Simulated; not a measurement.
# MnSi$_{15}$C$_{16}$ (charge +1): single-point calculation (part 1 of 2)

The run: single-point calculation of MnSi$_{15}$C$_{16}$ (defect cell, 32 atoms in the cell, total charge +1). Method and program: DFT, PBE, plane waves, PAW, spin-polarised.

The structure derives from a Materials Project entry. Some settings of this run were made unusual or wrong on purpose.

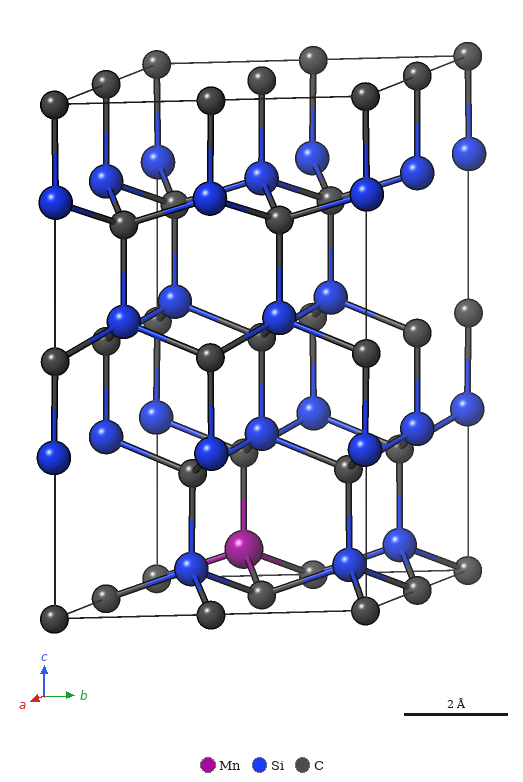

Figure 1. The structure (ball-and-stick view of the cell of the calculation, seen slightly off an axis). An atom can appear more than once, as a periodic image. Near neighbours in the periodic cell (some may lie outside the picture): Mn has 4 C at 1.90 to 1.92 Å; Si has 4 C at 1.88 to 1.93 Å; C has 1 Mn at 1.90 to 1.92 Å and 3 Si at 1.91 to 1.92 Å; C has 4 Si at 1.88 to 1.93 Å.

Input file
```yaml
crystal:
  lattice:
    - [6.1882403624, -1.0e-10, 0.0]
    - [-3.0941201812, -5.3591733585, 0.0]
    - [0.0, 0.0, -10.1293391981]
  atoms:
    - { symbol: Mn, position: [0.1666666667, 0.3333333333, 0.0640721504], spin: 4.0 }
    - { symbol: Si, position: [0.663978748, 0.3279574959, 0.0647412559] }
    - { symbol: Si, position: [0.1720425041, 0.836021252, 0.0647412559] }
    - { symbol: Si, position: [0.663978748, 0.836021252, 0.0647412559] }
    - { symbol: Si, position: [0.8326580226, 0.1663290113, 0.5614049892] }
    - { symbol: Si, position: [0.3336709887, 0.1663290113, 0.5614049892] }
    - { symbol: Si, position: [0.8333333333, 0.6666666667, 0.5609970877] }
    - { symbol: Si, position: [0.3336709887, 0.6673419774, 0.5614049892] }
    - { symbol: Si, position: [-0.0020780285, 0.5020780285, 0.3125625818] }
    - { symbol: Si, position: [0.5041560569, 0.5020780285, 0.3125625818] }
    - { symbol: Si, position: [-0.0020780285, 0.9958439431, 0.3125625818] }
    - { symbol: Si, position: [0.5, 1.0, 0.3139158985] }
    - { symbol: Si, position: [0.0014051652, 0.4985948348, 0.808962147] }
    - { symbol: Si, position: [0.4971896697, 0.4985948348, 0.808962147] }
    - { symbol: Si, position: [0.0014051652, 1.0028103303, 0.808962147] }
    - { symbol: Si, position: [0.5, 1.0, 0.8110321685] }
    - { symbol: C, position: [0.1666666667, 0.3333333333, 0.2512620688] }
    - { symbol: C, position: [0.6664080021, 0.3328160042, 0.2509223978] }
    - { symbol: C, position: [0.1671839958, 0.8335919979, 0.2509223978] }
    - { symbol: C, position: [0.6664080021, 0.8335919979, 0.2509223978] }
    - { symbol: C, position: [0.8327113685, 0.1663556843, 0.7496940592] }
    - { symbol: C, position: [0.3336443157, 0.1663556843, 0.7496940592] }
    - { symbol: C, position: [0.8333333333, 0.6666666667, 0.7512842087] }
    - { symbol: C, position: [0.3336443157, 0.6672886315, 0.7496940592] }
    - { symbol: C, position: [0.0003174024, 0.0006348049, 0.4995860759] }
    - { symbol: C, position: [0.5, 0.0, 0.4998701548] }
    - { symbol: C, position: [0.0003174024, 0.4996825976, 0.4995860759] }
    - { symbol: C, position: [0.4993651951, 0.4996825976, 0.4995860759] }
    - { symbol: C, position: [-0.0011287, -0.0022573999, 0.9988016567] }
    - { symbol: C, position: [0.5, 0.0, 0.9995487716] }
    - { symbol: C, position: [-0.0011287, 0.5011287, 0.9988016567] }
    - { symbol: C, position: [0.5022573999, 0.5011287, 0.9988016567] }
  host:
    lattice:
      - [3.0941201812, 0.0, 0.0]
      - [-1.5470600906, 2.6795866793, 0.0]
      - [0.0, 0.0, 10.1293391981]
    atoms:
      - { symbol: Si, position: [0.6666666667, 0.3333333333, 0.9378441878] }
      - { symbol: Si, position: [0.3333333333, 0.6666666667, 0.4378441878] }
      - { symbol: Si, position: [0.0, 0.0, 0.6878995565] }
      - { symbol: Si, position: [0.0, 0.0, 0.1878995565] }
      - { symbol: C, position: [0.6666666667, 0.3333333333, 0.7498074459] }
      - { symbol: C, position: [0.3333333333, 0.6666666667, 0.2498074459] }
      - { symbol: C, position: [0.0, 0.0, 0.5004478099] }
      - { symbol: C, position: [0.0, 0.0, 0.0004478099] }
total_charge: 1
basis:
  ecutwfc: 420
  xc_grid: 2
kpoints:
  mp_grid: { grid: [2, 2, 2], shift: [0.0, 0.0, 0.0] }
hamiltonian:
  xc: pbe
scf:
  occupations: { method: fermi_dirac, width: 1.0 }
  max_iter: 75
output:
  forces: true
  eigenvalues: true
magnetization:
  spin_polarized: true
```

Hardware: 4 threads of Intel Xeon (Granite Rapids), 32 GiB of memory available, shared host.

Command:
```bash
dft run input.yaml --threads 4 --pin off --max-ram 10240MiB --backend cpu --events-out ev --progress --plain --runs-dir out
```

Log
```
band count auto-derived: 143 (N_el = 138.0; filled up to band 69; 103 by the electrons, moments and atoms)
Engine: dft, x86_64-unknown-linux-gnu
Pseudopotentials: kind: paw
Pseudopotential: Mn, paw, valence charge 15, recommended cutoff 420 eV (normal), Mn.paw
Pseudopotential: Si, paw, valence charge 4, recommended cutoff 420 eV (normal), Si.paw
Pseudopotential: C, paw, valence charge 4, recommended cutoff 420 eV (normal), C.paw
Functional definition: PBE
  parameter kappa = 0.804
  parameter beta = 0.06672455060314922
  exchange = pbe_x(kappa = kappa, mu = beta*pi^2/3)
  correlation = pbe_c(beta = beta)
Crystal: 32 atoms, lattice volume = 335.928 Å³
Basis set: ecut = 420 eV, 6603 PW (Γ), exchange–correlation on 90×90×144 points (8 copies of the dense FFT grid, shifted against one another)
Bands: 143, of which v1, the nominal top of the filled ones, is band 69 counted from 1 (68 counted from 0)
Symmetry: 6 space group operations
Space group: P3m1 (ITA 156), of the structure as read, at distance tolerance 7.0e-5 Å
Magnetic group: BNS 156.49 (UNI 1279), of the structure as read, at distance tolerance 7.0e-5 Å
k-points: 4 of 8
Non-local potential: Mn, projectors of the file, l = 0: 3, l = 1: 2, l = 2: 3, l = 3: 1
Non-local potential: Si, projectors of the file, l = 0: 2, l = 1: 2, l = 2: 2
Non-local potential: C, projectors of the file, l = 0: 2, l = 1: 2, l = 2: 1
PAW form: soft (Blöchl's): semilocal exchange-correlation on the pseudo side does not see the compensation charge
PAW one-centre angular grid: Mn, 590 points (default); XC on 64 Gauss nodes
PAW one-centre angular grid: Si, 110 points (default); XC on 64 Gauss nodes
PAW one-centre angular grid: C, 110 points (default); XC on 64 Gauss nodes
Initial density: superposition of atomic densities (chi_scale 0.1, normalization cell, long waves kept (reshape's long-wave potential 0.54 eV rms))
Starting moments: Σ|m| = 4 μB on 1 of 32 sites
Initial wavefunctions: pseudopotential atomic-orbital guess
Functional: x = pbe(κ = 0.804, μ = 0.2195149727645171), c = pbe(β = 0.06672455060314922)
SCF iter   1: F=—  HF=-17500.861118 eV  |F-HF|=—  |Δ(HF+E_count)|=         —  Δρ=1.05e-1 (↑7.42e-2 ↓1.05e-1)  dr2=1.29e2  dr2_m=7.39e0  M=1.298 μB ∫|m|=1.413 μB  β_m=0.30  ethr=3.10e-3  ⟨swp⟩=9.5  Hψ=5626  notcnv=0
Mixer restart at iter 1: flushing history
preconditioner: auto → Kerker (q_TF=auto, 2.352 Å⁻¹)  [metal: Δε(μ)=0.043 eV  Ē_g=14.804 eV  σ=1.000 eV  W_gap=0.01  n_scr=72 (ndim 8)  ℏωp=23.1 eV  f_vac=0.000  D(μ)=5.38/eV (n_scr^D=22)]
spin=Collinear: Kerker preconditioning applied to the charge; magnetization (m = ρ↑ − ρ↓) channel mixes plain (no charge-response kernel on spin).
SCF iter   2: F=—  HF=-17485.093416 eV  |F-HF|=—  |Δ(HF+E_count)|=    1.58e1  Δρ=6.84e-2 (↑5.58e-2 ↓6.84e-2)  dr2=5.48e1  dr2_m=5.45e0  M=0.947 μB ∫|m|=1.064 μB  β_m=0.57  ethr=3.10e-3  ⟨swp⟩=2.0  Hψ=2464  notcnv=0
SCF iter   3: F=—  HF=-17473.650317 eV  |F-HF|=—  |Δ(HF+E_count)|=    1.14e1  Δρ=3.13e-2 (↑1.14e-2 ↓3.13e-2)  dr2=1.22e1  dr2_m=4.60e-1  M=0.377 μB ∫|m|=0.478 μB  β_m=0.57  ethr=3.10e-3  ⟨swp⟩=2.1  Hψ=2867  notcnv=0
SCF iter   4: F=—  HF=-17472.623748 eV  |F-HF|=—  |Δ(HF+E_count)|=    1.03e0  Δρ=1.64e-2 (↑1.64e-2 ↓7.16e-3)  dr2=1.93e0  dr2_m=1.34e-1  M=0.180 μB ∫|m|=0.239 μB  β_m=0.61  ethr=3.10e-3  ⟨swp⟩=2.0  Hψ=2393  notcnv=0
SCF iter   5: F=—  HF=-17472.524387 eV  |F-HF|=—  |Δ(HF+E_count)|=   9.94e-2  Δρ=6.22e-3 (↑6.22e-3 ↓3.10e-3)  dr2=4.07e-1  dr2_m=1.01e-2  M=0.065 μB ∫|m|=0.097 μB  β_m=0.81  ethr=1.40e-3  ⟨swp⟩=2.0  Hψ=1968  notcnv=0
SCF iter   6: F=—  HF=-17472.616279 eV  |F-HF|=—  |Δ(HF+E_count)|=   9.19e-2  Δρ=2.43e-3 (↑2.43e-3 ↓2.09e-3)  dr2=1.07e-1  dr2_m=1.10e-4  M=0.012 μB ∫|m|=0.024 μB  β_m=0.86  ethr=2.95e-4  ⟨swp⟩=2.0  Hψ=1539  notcnv=0
SCF iter   7: F=—  HF=-17472.602703 eV  |F-HF|=—  |Δ(HF+E_count)|=   1.36e-2  Δρ=1.34e-3 (↑1.09e-3 ↓1.34e-3)  dr2=1.99e-2  dr2_m=5.24e-5  M=0.005 μB ∫|m|=0.007 μB  β_m=0.93  ethr=7.78e-5  ⟨swp⟩=2.0  Hψ=1806  notcnv=0
SCF iter   8: F=—  HF=-17472.608784 eV  |F-HF|=—  |Δ(HF+E_count)|=   6.08e-3  Δρ=1.13e-3 (↑1.01e-3 ↓1.13e-3)  dr2=2.02e-2  dr2_m=1.16e-5  M=0.002 μB ∫|m|=0.003 μB  β_m=0.96  ethr=1.44e-5  ⟨swp⟩=1.2  Hψ=1236  notcnv=0
SCF iter   9: F=—  HF=-17472.608247 eV  |F-HF|=—  |Δ(HF+E_count)|=   5.37e-4  Δρ=1.89e-4 (↑1.89e-4 ↓6.20e-5)  dr2=1.84e-4  dr2_m=3.16e-5  M=-0.003 μB ∫|m|=0.004 μB  β_m=0.95  ethr=1.44e-5  ⟨swp⟩=2.0  Hψ=1241  notcnv=0
SCF iter  10: F=—  HF=-17472.608226 eV  |F-HF|=—  |Δ(HF+E_count)|=   2.11e-5  Δρ=6.60e-5 (↑6.60e-5 ↓2.26e-5)  dr2=4.98e-5  dr2_m=3.06e-6  M=-0.001 μB ∫|m|=0.001 μB  β_m=0.98  ethr=1.33e-7  ⟨swp⟩=2.0  Hψ=1665  notcnv=0
SCF iter  11: F=—  HF=-17472.607787 eV  |F-HF|=—  |Δ(HF+E_count)|=   4.38e-4  Δρ=3.55e-5 (↑3.55e-5 ↓2.49e-5)  dr2=1.74e-5  dr2_m=1.05e-7  M=-0.000 μB ∫|m|=0.000 μB  β_m=0.89  ethr=3.61e-8  ⟨swp⟩=2.0  Hψ=1657  notcnv=0
SCF iter  12: F=—  HF=-17472.607787 eV  |F-HF|=—  |Δ(HF+E_count)|=   2.17e-7  Δρ=1.08e-5 (↑1.08e-5 ↓7.49e-6)  dr2=1.40e-6  dr2_m=1.08e-8  M=-0.000 μB ∫|m|=0.000 μB  β_m=0.92  ethr=1.26e-8  ⟨swp⟩=2.0  Hψ=1163  notcnv=0
SCF iter  13: F=—  HF=-17472.607787 eV  |F-HF|=—  |Δ(HF+E_count)|=   8.96e-8  Δρ=2.59e-6 (↑1.50e-6 ↓2.59e-6)  dr2=8.00e-8  dr2_m=1.29e-9  M=-0.000 μB ∫|m|=0.000 μB  β_m=0.96  ethr=1.02e-9  ⟨swp⟩=2.0  Hψ=1577  notcnv=0
SCF iter  14: F=—  HF=-17472.607787 eV  |F-HF|=—  |Δ(HF+E_count)|=   5.73e-9  Δρ=7.24e-7 (↑4.40e-7 ↓7.24e-7)  dr2=5.67e-9  dr2_m=1.50e-10  M=-0.000 μB ∫|m|=0.000 μB  β_m=0.89  ethr=5.79e-11  ⟨swp⟩=2.0  Hψ=1336  notcnv=0
SCF iter  15: F=-17472.607787 eV  HF=-17472.607787 eV  |F-HF|=1.08e-8  |Δ(HF+E_count)|=  3.60e-10  Δρ=7.41e-7 (↑7.41e-7 ↓7.27e-7)  dr2=1.14e-8  dr2_m=3.40e-13  M=-0.000 μB ∫|m|=0.000 μB  ethr=4.11e-12  ⟨swp⟩=4.8  Hψ=4123  notcnv=0
SCF 1 converged in 15 iterations: F = -17472.607787 eV  dr2 = 1.14e-8
  greatest PAW one-centre occupation: 1.000 electrons in one spin orbital (limit 2), on the Mn atom at site 0 (counted from 0), in its partial waves of l = 0
```

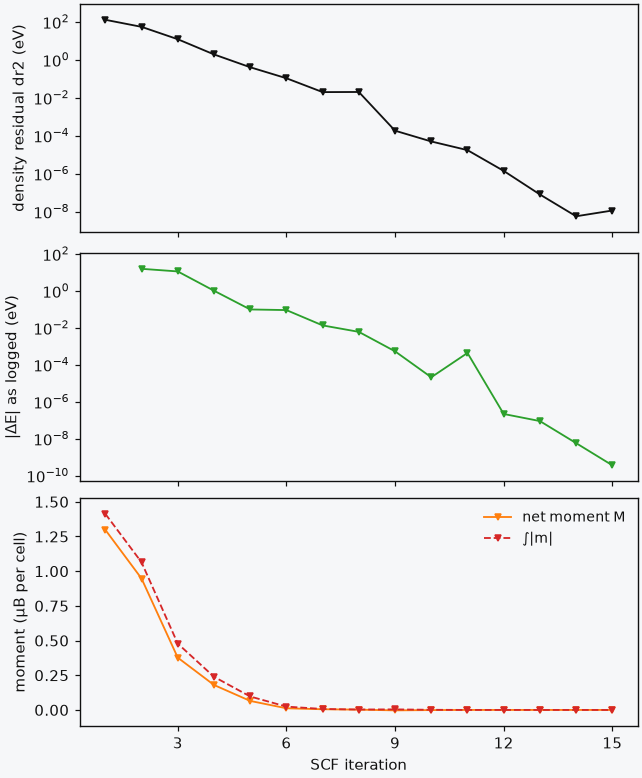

Figure 2. Convergence of the self-consistent field: density residual dr2, size of the energy change and magnetic moment against the SCF iteration. The residual comes down, with one marked jump up, by a factor of about 2, at step 15. The net moment goes from 1.3 to 0.0 μB per cell, and ∫|m| falls to zero.

```
WARN: the starting moments were not kept: the SCF closed with an absolute magnetisation of 2.1e-6 μB, where they sum to 4 μB in size (1 site). That is at most 0.1 of that sum. Measured as dr2_m measures the in/out step, that magnetisation stands 1.6e-12 eV from none, at or under the dr2_threshold of 1.0e-7 eV: it is no larger than a step whose dr2_m would equal this threshold. The system may hold no moment; this SCF shows only that its start led to no more than that. To try another start: raise the starting moments (crystal.atoms[].spin, magnetization.per_species, magnetization.initial_magnetization, or on a non-collinear deck that types none of these the spinor_matrix: blocks that start its atoms; where the total moment is fixed, keep their sum and leave initial_magnetization as it is; typed ones take the place of any that the run laid by itself, positive ones on a crystal's lanthanoids without a Hubbard term where scf.initial_density.shell_occupations: [] is typed) or, if the notice of its spin-set hold's release reads "site moments contracting" or "site moments show no strong build", lengthen the hold (scf.mixing.spin_hold: { on: { confirm: 4 } }). Each may lead to a state that holds a moment. A second SCF, from the converged charge density, with the starting moments and any scf.initial_density.shell_occupations laid on it anew, would have followed, and was not run: the deck does not ask for one (magnetization.retry_lost_moments is false, the default). To let it run, set magnetization.retry_lost_moments: true and run the deck again, where that key's refused combinations let it; where memory then withholds it, that run's warning says so.
SCF converged after 15 iterations
Magnetization: -0.0000 μB (69.0000 up, 69.0000 down)
Absolute magnetization: 0.0000 μB (∫|ρ↑−ρ↓|, with the PAW one-centre terms)
Spin contamination: 0.0000 ħ² per cell (⟨S²⟩ above its minimum at these occupations)
```

The run behind this (32 atoms in its input) needed 9 s of wall time on 4 threads of Intel Xeon 6975P-C (Granite Rapids). The machine was shared, and the program was a development build.
